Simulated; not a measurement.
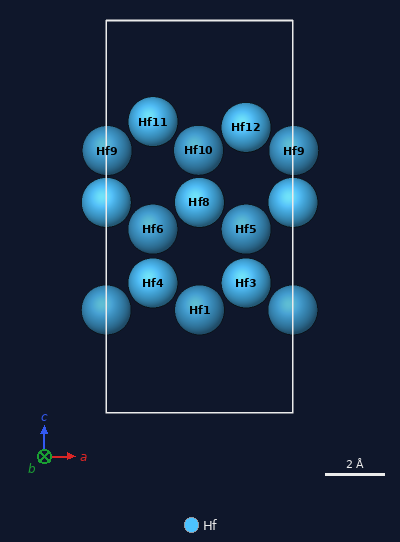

**Figure 1.** The structure as given in the input (spheres-only view of the cell of the calculation, with the vacuum cut short, along the b axis; atoms are numbered from 1 in the order of the input). An atom can appear more than once, as a periodic image.

Hf: single-point calculation (part 1 of 2)

The run: single-point calculation of Hf (slab, 12 atoms in the cell). Method and program: DFT PBE, scalar-relativistic, plane waves, PAW, no spin polarisation.

The structure derives from an entry of the Crystallography Open Database. It belongs to a series of runs on one base structure; here: the slab at its places in the relaxed adsorbed structure. Figures and captions count atoms from 1; the log counts them from 0 in places.

The program's output:
```
Engine: dft, aarch64-unknown-linux-gnu
Pseudopotentials: kind: paw
Pseudopotential: Hf, paw, valence charge 26, recommended cutoff 420 eV (normal), Hf.paw
Functional definition: PBE
  parameter kappa = 0.804
  parameter beta = 0.06672455060314922
  exchange = pbe_x(kappa = kappa, mu = beta*pi^2/3)
  correlation = pbe_c(beta = beta)
Crystal: 12 atoms, lattice volume = 845.876 Å³
Basis set: ecut = 420 eV, 16615 PW (Γ), exchange–correlation on 90×72×360 points (8 copies of the dense FFT grid, shifted against one another)
Bands: 188, of which v1, the nominal top of the filled ones, is band 156 counted from 1 (155 counted from 0)
Symmetry: 1 space group operations
Space group: P1 (ITA 1), of the structure as read, at distance tolerance 9.5e-5 Å
k-points: 7 of 12 (time reversal used)
Non-local potential: Hf, projectors of the file, l = 0: 3, l = 1: 2, l = 2: 2, l = 3: 3
PAW form: soft (Blöchl's): semilocal exchange-correlation on the pseudo side does not see the compensation charge
PAW one-centre angular grid: Hf, 590 points (default); XC on 64 Gauss nodes
Initial density: superposition of atomic densities (neutral atoms: chi_scale 0, normalization atom), corrected by the library's trained network
Initial wavefunctions: pseudopotential atomic-orbital guess
Functional: x = pbe(κ = 0.804, μ = 0.2195149727645171), c = pbe(β = 0.06672455060314922)
SCF iter   1: F=—  HF=-188648.867882 eV  |F-HF|=—  |Δ(HF+E_count)|=         —  Δρ=4.00e-3  dr2=4.65e-1  ethr=1.77e-3  p=-0.007 e·Å  D=-1.48e-3 V/Å  ΔV_dip=0.04 eV  dr2_dipole=1.52e-2  V_vac-E_F(+/−)=4.00/3.96 eV  ⟨swp⟩=6.0  Hψ=4342  notcnv=0  defer=5
efield: sawtooth ramp at fractional position 0.9114 (placed from the atoms, in the widest stretch of the axis that holds none; the zero of the levels goes with the place), width 0.0400; the density the first Hamiltonian is built on has a dipole p = -0.007 e·Å; the dipole correction subtracts the counter field D = -1.48e-3 V/Å, which shifts the + side's vacuum level by +0.04 eV against the − side's; the planar-averaged density in the ramp window peaks in size at 7.1e-6 e/Å³
preconditioner: auto → LDOS  [metal: Δε(μ)=0.012 eV  Ē_g=16.832 eV  σ=0.100 eV  W_gap=0.07  n_scr=160 (ndim 8)  ℏωp=21.7 eV  f_vac=0.622  D(μ)=17.35/eV (n_scr^D=102)  β→1.0]
SCF iter   2: F=—  HF=-188648.814074 eV  |F-HF|=—  |Δ(HF+E_count)|=   5.38e-2  Δρ=2.20e-3  dr2=1.40e-1  ethr=1.49e-4  p=-0.003 e·Å  D=-6.28e-4 V/Å  ΔV_dip=0.02 eV  dr2_dipole=2.46e-4  V_vac-E_F(+/−)=3.86/3.84 eV  ⟨swp⟩=2.3  Hψ=2084  notcnv=0  defer=139
SCF iter   3: F=—  HF=-188648.802929 eV  |F-HF|=—  |Δ(HF+E_count)|=   1.11e-2  Δρ=8.44e-4  dr2=2.16e-2  ethr=4.48e-5  p=-0.005 e·Å  D=-1.14e-3 V/Å  ΔV_dip=0.03 eV  dr2_dipole=9.17e-6  V_vac-E_F(+/−)=3.87/3.84 eV  ⟨swp⟩=2.0  Hψ=2270  notcnv=0  defer=139
SCF iter   4: F=—  HF=-188648.800307 eV  |F-HF|=—  |Δ(HF+E_count)|=   2.62e-3  Δρ=3.78e-4  dr2=3.46e-3  ethr=6.91e-6  p=-0.005 e·Å  D=-9.75e-4 V/Å  ΔV_dip=0.03 eV  dr2_dipole=9.28e-6  V_vac-E_F(+/−)=3.83/3.80 eV  ⟨swp⟩=2.3  Hψ=2197  notcnv=0  defer=139
SCF iter   5: F=—  HF=-188648.799648 eV  |F-HF|=—  |Δ(HF+E_count)|=   6.60e-4  Δρ=1.51e-4  dr2=4.47e-4  ethr=1.11e-6  p=-0.004 e·Å  D=-9.53e-4 V/Å  ΔV_dip=0.02 eV  dr2_dipole=1.09e-5  V_vac-E_F(+/−)=3.81/3.78 eV  ⟨swp⟩=2.1  Hψ=2158  notcnv=0  defer=139
SCF iter   6: F=—  HF=-188648.799588 eV  |F-HF|=—  |Δ(HF+E_count)|=   5.92e-5  Δρ=6.33e-5  dr2=9.42e-5  ethr=1.43e-7  p=-0.004 e·Å  D=-9.48e-4 V/Å  ΔV_dip=0.02 eV  dr2_dipole=4.44e-9  V_vac-E_F(+/−)=3.80/3.78 eV  ⟨swp⟩=2.0  Hψ=2205  notcnv=0  defer=139
SCF iter   7: F=—  HF=-188648.799611 eV  |F-HF|=—  |Δ(HF+E_count)|=   2.25e-5  Δρ=1.83e-5  dr2=6.36e-6  ethr=3.02e-8  p=-0.004 e·Å  D=-9.38e-4 V/Å  ΔV_dip=0.02 eV  dr2_dipole=2.07e-7  V_vac-E_F(+/−)=3.79/3.77 eV  ⟨swp⟩=2.0  Hψ=1936  notcnv=0  defer=133
SCF iter   8: F=—  HF=-188648.799615 eV  |F-HF|=—  |Δ(HF+E_count)|=   3.64e-6  Δρ=7.72e-6  dr2=1.29e-6  ethr=2.04e-9  p=-0.004 e·Å  D=-9.37e-4 V/Å  ΔV_dip=0.02 eV  dr2_dipole=2.00e-8  V_vac-E_F(+/−)=3.79/3.76 eV  ⟨swp⟩=2.3  Hψ=2201  notcnv=0  defer=133
SCF iter   9: F=—  HF=-188648.799615 eV  |F-HF|=—  |Δ(HF+E_count)|=   1.85e-7  Δρ=3.60e-6  dr2=2.09e-7  ethr=4.14e-10  p=-0.004 e·Å  D=-9.36e-4 V/Å  ΔV_dip=0.02 eV  dr2_dipole=2.38e-8  V_vac-E_F(+/−)=3.79/3.76 eV  ⟨swp⟩=2.0  Hψ=2269  notcnv=0  defer=133
SCF iter  10: F=-188648.799615 eV  HF=-188648.799615 eV  |F-HF|=2.43e-8  |Δ(HF+E_count)|=   1.69e-7  Δρ=1.48e-6  dr2=3.89e-8  ethr=3.21e-11  p=-0.004 e·Å  D=-9.35e-4 V/Å  ΔV_dip=0.02 eV  dr2_dipole=1.44e-10  V_vac-E_F(+/−)=3.79/3.76 eV  ⟨swp⟩=13.3  Hψ=6897  notcnv=0
SCF 1 converged in 10 iterations: F = -188648.799615 eV  dr2 = 3.89e-8
  greatest PAW one-centre occupation: 0.999 electrons in one spin orbital (limit 2), on the Hf atom at site 5 (counted from 0), in its partial waves of l = 0
```

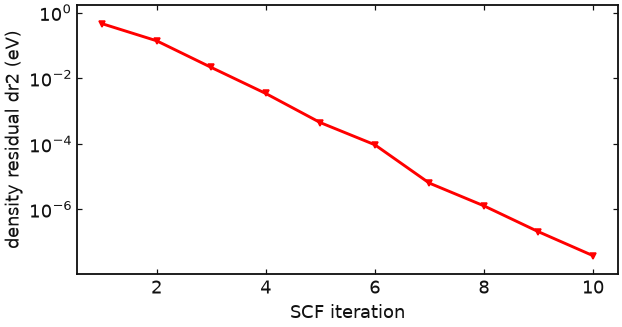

**Figure 2.** Convergence of the self-consistent field: density residual dr2 against the SCF iteration. The residual falls at every step.

```
SCF converged after 10 iterations
Free energy (F): -188648.799615 eV
Harris-Foulkes:  -188648.799615 eV  (|F-HF|=2.43e-8)
Internal energy: -188648.705541 eV  (E = F + TS)
E sigma→0 (E₀):  -188648.752578 eV
Entropy (-TS):   -0.094074 eV (-7.839 meV/atom)
Fermi energy:    3.840542 eV
Dipole field:    D = -0.000928 V/Å  (p = -0.004336 e·Å, saw-weighted, corrected)
Work function:   Φ+ = 3.7886 eV   Φ− = 3.7644 eV
Levels:          The Fermi level and band energies are counted from a zero that moves with the ramp; work functions are not
--- Per-component energies (eV) ---
  E_band       = -4617.991459
  E_kinetic    = 5076.942869
  E_local      = -628350.600391  (includes V_loc(G=0)·N_el)
  E_nonlocal   = -14933.950448
  E_hartree    = 309850.739338
  E_xc         = -3591.540979
  E_vxc        = -3180.870958  (∫ρ·V_xc dr)
  E_paw        = -83130.311287  (= ΣΔE_a)
  E_vpaw       = 17069.026589  (= ΣTr[D̂ρ^β])
  E_aug_tail   = -0.000015  (compensation charges beyond the density's cutoff)
  E_efield     = 0.000002  (sawtooth field / dipole correction)
  E_vefield    = -0.007872  (∫n·V_field dr)
  E_ewald      = 226430.015370
  E_smearing   = -0.094074  (= −TS)
  E_closure    = 0.000000  (closes the sum)
  Σ components = -188648.799615   (vs F -188648.799615, Δ=0.00e0)
--- Forces (eV/Å), atoms counted from 1 ---
  atom   1  Hf    -0.00773553    -0.00661234     0.53202463
  atom   2  Hf     0.00653639    -0.00705559     0.53603524
  atom   3  Hf     0.00182649     0.01638525     0.10124956
  atom   4  Hf    -0.00031777     0.01963252     0.02089190
  atom   5  Hf    -0.00167598    -0.00977473    -0.50737644
  atom   6  Hf     0.00342783    -0.01367978    -0.68918847
  atom   7  Hf     0.07954713     0.03768802     0.13966790
  atom   8  Hf    -0.08349393     0.02967160     0.14448292
  atom   9  Hf    -0.01705940     0.02095440     0.05225827
  atom  10  Hf     0.01776252     0.02710706     0.01685058
  atom  11  Hf    -0.00454452    -0.16815479    -0.56179995
  atom  12  Hf     0.00572340     0.05382695     0.21491524
  max |Σ_I F_I| component: 1.14e-5 eV/Å
--- Band table (eV; the first three rows and the last of 7) ---
  k-point 0: bands = ["-58.6109", "-58.5717", "-58.5535", "-58.3592", "-58.1159", "-58.0931", "-58.0702", "-58.0465", "-58.0367", "-58.0225", "-57.9822", "-57.9722", "-27.4411", "-27.3944", "-27.3646", "-27.3436", "-27.3139", "-27.2981", "-27.2622", "-27.2310", "-27.1495", "-27.1014", "-27.0287", "-27.0110", "-26.9761", "-26.9328", "-26.9109", "-26.9033", "-26.8761", "-26.8603", "-26.8495", "-26.8364", "-26.7887", "-26.7257", "-26.6902", "-26.6568", "-26.6203", "-26.5976", "-26.5871", "-26.5749",
      "-26.5488", "-26.5413", "-26.5266", "-26.5112", "-26.4855", "-26.4724", "-26.3982", "-26.3804", "-8.6554", "-8.6502", "-8.6198", "-8.6072", "-8.6039", "-8.6029", "-8.6016", "-8.5905", "-8.5878", "-8.5729", "-8.5542", "-8.5508", "-8.5426", "-8.5383", "-8.5357", "-8.5348", "-8.5261", "-8.5110", "-8.5083", "-8.4831", "-8.4810", "-8.4047", "-8.4032", "-8.3484", "-8.3356", "-8.3239", "-8.3011", "-8.2988", "-8.1234", "-8.1184", "-8.1104", "-8.1007",
      "-8.0990", "-8.0891", "-8.0852", "-8.0826", "-8.0798", "-8.0757", "-8.0722", "-8.0710", "-8.0654", "-8.0628", "-8.0626", "-8.0589", "-8.0559", "-8.0520", "-8.0486", "-8.0439", "-8.0409", "-8.0404", "-8.0344", "-8.0321", "-8.0317", "-8.0305", "-8.0285", "-8.0241", "-8.0209", "-8.0201", "-8.0182", "-8.0159", "-8.0115", "-8.0107", "-8.0105", "-8.0059", "-8.0040", "-8.0019", "-8.0010", "-7.9931", "-7.9798", "-7.9719", "-7.9675", "-7.9651",
      "-7.9632", "-7.9628", "-7.9602", "-7.9590", "-7.9575", "-7.9538", "-7.9526", "-7.9517", "-7.9433", "-7.9424", "-7.9176", "-7.9160", "-2.9971", "-1.6174", "-0.1408", "0.6389", "0.6584", "0.6753", "1.2808", "1.4885", "1.5029", "1.5651", "1.6260", "1.7211", "2.0125", "2.2992", "2.3117", "2.5593", "2.5960", "2.9180", "2.9562", "3.1567", "3.2280", "3.3392", "3.8711", "4.0414", "4.0632", "4.0722", "4.3640", "4.4565",
      "4.5965", "4.6035", "4.7613", "4.8130", "4.8512", "5.0117", "5.0730", "5.1019", "5.3325", "5.3521", "5.3760", "5.4109", "5.4178", "5.4950", "5.7224", "6.0583", "6.0828", "6.3283", "6.6195", "6.7935", "6.8070", "6.8638", "6.8817", "6.9790", "7.2908", "7.3495", "7.4154", "7.4754"]
  k-point 1: bands = ["-58.6107", "-58.5711", "-58.5535", "-58.3587", "-58.1151", "-58.0913", "-58.0690", "-58.0474", "-58.0353", "-58.0225", "-57.9865", "-57.9736", "-27.4495", "-27.4152", "-27.3613", "-27.3350", "-27.2995", "-27.2918", "-27.2704", "-27.2327", "-27.2205", "-27.1515", "-27.0682", "-27.0102", "-26.9769", "-26.9295", "-26.9215", "-26.8895", "-26.8811", "-26.8542", "-26.8050", "-26.7542", "-26.7095", "-26.6865", "-26.6727", "-26.6489", "-26.6262", "-26.6247", "-26.5966", "-26.5798",
      "-26.5477", "-26.5301", "-26.5272", "-26.5043", "-26.4846", "-26.4807", "-26.4495", "-26.4029", "-8.6552", "-8.6502", "-8.6198", "-8.6069", "-8.6040", "-8.6030", "-8.6015", "-8.5905", "-8.5881", "-8.5729", "-8.5544", "-8.5509", "-8.5430", "-8.5381", "-8.5359", "-8.5351", "-8.5261", "-8.5104", "-8.5085", "-8.4833", "-8.4812", "-8.4045", "-8.4032", "-8.3483", "-8.3359", "-8.3240", "-8.3009", "-8.2989", "-8.1231", "-8.1192", "-8.1102", "-8.1012",
      "-8.0992", "-8.0894", "-8.0860", "-8.0826", "-8.0790", "-8.0755", "-8.0728", "-8.0687", "-8.0661", "-8.0624", "-8.0594", "-8.0568", "-8.0542", "-8.0528", "-8.0484", "-8.0462", "-8.0441", "-8.0403", "-8.0356", "-8.0332", "-8.0320", "-8.0310", "-8.0281", "-8.0260", "-8.0210", "-8.0200", "-8.0164", "-8.0148", "-8.0123", "-8.0109", "-8.0102", "-8.0047", "-8.0037", "-8.0005", "-7.9990", "-7.9940", "-7.9802", "-7.9753", "-7.9683", "-7.9677",
      "-7.9640", "-7.9625", "-7.9619", "-7.9595", "-7.9585", "-7.9562", "-7.9524", "-7.9502", "-7.9439", "-7.9421", "-7.9174", "-7.9166", "-2.4600", "-1.1727", "-0.0030", "0.2693", "0.5465", "0.5493", "1.1576", "1.2149", "1.2698", "1.2710", "1.7879", "1.8179", "2.4448", "2.4569", "2.4645", "2.6813", "2.8920", "2.9045", "2.9988", "3.1655", "3.1734", "3.3940", "3.8424", "3.8447", "3.9899", "4.1694", "4.2883", "4.5395",
      "4.6022", "4.6294", "4.6740", "4.8088", "4.8719", "4.8818", "4.9515", "5.0829", "5.1262", "5.1741", "5.2154", "5.2573", "5.3560", "5.3916", "5.5049", "5.9470", "6.2533", "6.2579", "6.5669", "6.8947", "6.9684", "6.9752", "7.1454", "7.2913", "7.3035", "7.3792", "7.3969", "7.7262"]
```

The PBE single point behind this (12 atoms in its input) needed 43 s of wall time on 4 threads of Arm Neoverse V1, with a peak memory of 3 GiB. Command: `dft run input.yaml --threads 4 --pin off --max-ram 10240MiB --backend cpu --events-out ev --progress --plain --runs-dir out`. The host was shared, and the program was a development build.
